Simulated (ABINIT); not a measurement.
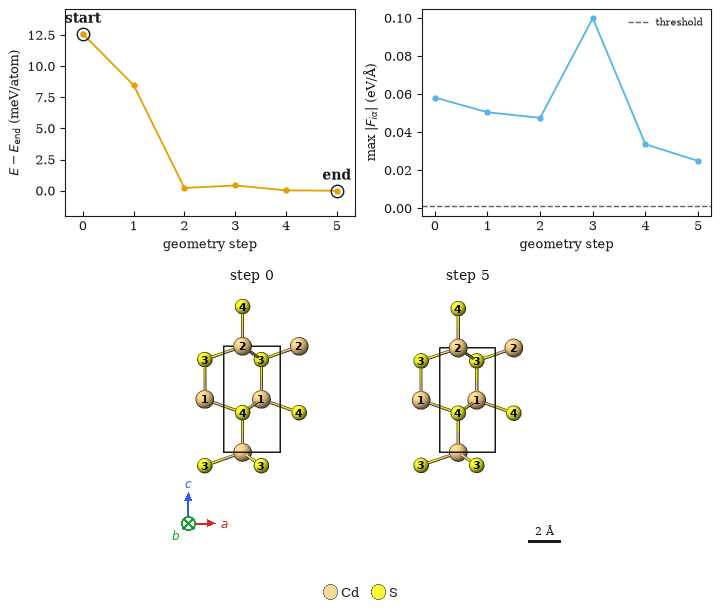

First and last geometry of a relaxation of crystalline CdS (set up in P6_3mc), with the history of the run. A ball-and-stick model of the cell of the calculation, seen along the b axis.

The run lets cell and atoms move.

These are results of ABINIT 10.8.3, Kohn-Sham DFT of a periodic cell, LDA, PseudoDojo NC SR LDA v0.4.1 standard, not measurements.

Input file:
```
# Pseudopotentials
pp_dirpath "./"
pseudos "Cd.upf, S.upf"

# Structure
acell 7.8423634172 7.8423634172 12.7310849016
rprim
     1.0000000000     0.0000000000     0.0000000000
    -0.5000000000     0.8660254038     0.0000000000
     0.0000000000     0.0000000000     1.0000000000
ntypat 2
znucl 48 16
natom 4
typat 1 1 2 2
chkprim 0
chksymtnons 0
tolsym 1.0e-6
xred
            2/3            1/3            1/2
            1/3            2/3            0.0
            2/3            1/3            7/8
            1/3            2/3            3/8

# Plane-wave basis
ecut 47.0
ecutsm 0.5

# k points
kptopt 1
ngkpt 5 5 3
nshiftk 1
shiftk 0.0 0.0 0.0

# Exchange and correlation
ixc 7

# Bands and occupations
nband 32
occopt 3
tsmear 0.05 eV

# SCF cycle
nstep 80
tolvrs 1.0e-12

# Output
iomode 3
prteig 0
prtebands 0
prtwf 0
prtden 0

# Relaxation
ionmov 22
optcell 2
ntime 50
tolmxf 2.0e-5
dilatmx 1.08
```

Launched with:
```bash
abinit run.abi > log 2>&1
```

Q: Did the run converge, and what did it change?

A: The run was cut off at its time limit before it had confirmed the relaxation, so the last structure need not be the relaxed one. The largest moves relative to the cell, 0.006 Å, are those of Cd1, Cd2, S3 and S4. S3 goes along +c. Largest moves by element: S 0.006 Å, Cd 0.006 Å. Cell: a = b 4.150 → 4.076 Å (−1.8 %), c 6.737 → 6.635 Å (−1.5 %). Volume −5.0 %. Near-neighbour distances that change, for instance: Cd1–S4 2.540 → 2.491 Å, Cd1–S3 2.526 → 2.501 Å. The space group stays P6_3mc (No. 186). The energy falls by 12.6 meV per atom in 5 geometry steps. The largest force component goes from 0.058 to 0.025 eV/Å. The pressure goes from −3.04 to 0.04 GPa.

| step | E − E(0), meV/atom | largest force component, eV/Å | pressure, GPa | volume, Å³/atom |
| --- | --- | --- | --- | --- |
| 0 | 0.00 | 0.0582 | -3.04 | 25.121 |
| 1 | -4.12 | 0.0505 | -2.56 | 24.888 |
| 2 | -12.37 | 0.0475 | 0.37 | 23.744 |
| 3 | -12.17 | 0.0999 | 0.12 | 23.834 |
| 4 | -12.57 | 0.0337 | 0.08 | 23.846 |
| 5 | -12.60 | 0.0249 | 0.04 | 23.861 |

Cost: the LDA cell relaxation behind this (4 atoms in its input) was stopped at its time limit after 25 min of wall time on one thread of AMD EPYC 7R43 (Zen 3). The host was shared, so the time is rough.
